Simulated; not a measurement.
System: Zn₃Ga₆S₁₁ (cell charge +2, with a compensating background) (cell with a defect).

```yaml
crystal:
  lattice:
    - [-2.57907, 2.57907, -5.33130]
    - [-2.57907, 2.57907, 5.33130]
    - [10.31626, 5.15813, 0.00000]
  atoms:
    - { symbol: Zn, position: [0.16641, 0.17075, 0.33624] }
    - { symbol: Zn, position: [0.83017, 0.83452, 0.66376] }
    - { symbol: Zn, position: [0.60609, 0.53802, 0.00000] }
    - { symbol: Ga, position: [0.06997, 0.63168, 0.22055] }
    - { symbol: Ga, position: [0.74866, 0.24498, 0.49085] }
    - { symbol: Ga, position: [0.40937, 0.89665, 0.83084] }
    - { symbol: Ga, position: [0.57853, 0.06581, 0.16916] }
    - { symbol: Ga, position: [0.25781, 0.75413, 0.50915] }
    - { symbol: Ga, position: [0.84942, 0.41114, 0.77945] }
    - { symbol: S, position: [0.18957, 0.94917, 0.15509] }
    - { symbol: S, position: [0.87011, 0.62479, 0.48967] }
    - { symbol: S, position: [0.50758, 0.27697, 0.82002] }
    - { symbol: S, position: [0.78166, 0.00856, 0.33147] }
    - { symbol: S, position: [0.45019, 0.67709, 0.66853] }
    - { symbol: S, position: [0.68757, 0.45696, 0.17998] }
    - { symbol: S, position: [0.38043, 0.13512, 0.51033] }
    - { symbol: S, position: [0.03447, 0.79407, 0.84491] }
    - { symbol: S, position: [0.65828, 0.90214, 0.00000] }
    - { symbol: S, position: [0.32427, 0.55591, 0.33965] }
    - { symbol: S, position: [0.98463, 0.21627, 0.66035] }
```

The calculation used DFT PBEsol, scalar-relativistic, plane waves, PAW.

What will maps of the valence pseudo-density and electron localisation function show?

Answer. Ga–S (2.20 Å): ρ is about 0.7 e/Å³ halfway; the ELF peaks at about 0.85 in the valence shell of S, 0.8 Å from its nucleus, and is about 0.70 at the midpoint.
Zn–S (2.25 Å): the density is about 0.59 e/Å³ at the midpoint; the ELF peaks at about 0.90 in the valence shell of S, 0.8 Å from its nucleus, and is about 0.60 at the midpoint.

Does the calculation give a band gap?

Answer. It is gapped, with a Kohn–Sham gap of 1.6 eV on the k-point mesh, an upper bound to the gap of this method.

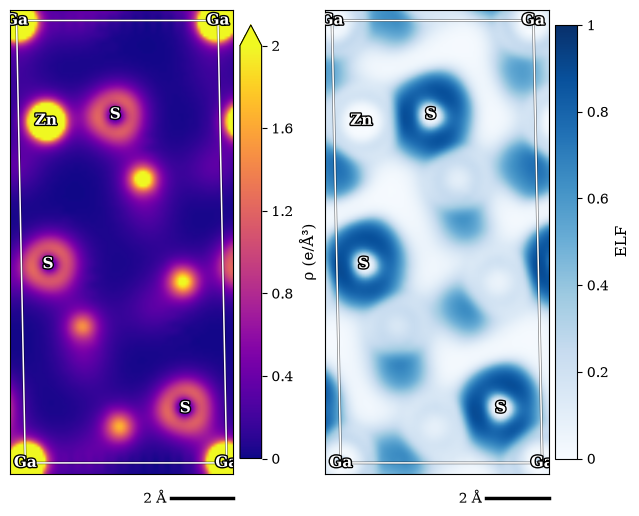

Computed valence pseudo-density and electron localisation function on the (101) plane of the calculation cell, in this order. Atoms just off the plane (Zn, 0.6 Å away and Ga, 0.6 Å away) can leave unmarked features too.

The density is the valence pseudo-density of a PAW calculation; it isn't the true density close to the nuclei.

Timing: the PBEsol relaxation behind this (20 atoms in its input) needed 6.4 min of wall time on 4 threads of Arm Neoverse V1, with a peak memory of 1.8 GiB. The command was `dft run input.yaml --threads 4 --pin off --max-ram 9216MiB --backend cpu --events-out ev --progress --plain --runs-dir out`. The host was shared with other jobs. The program was a development build.
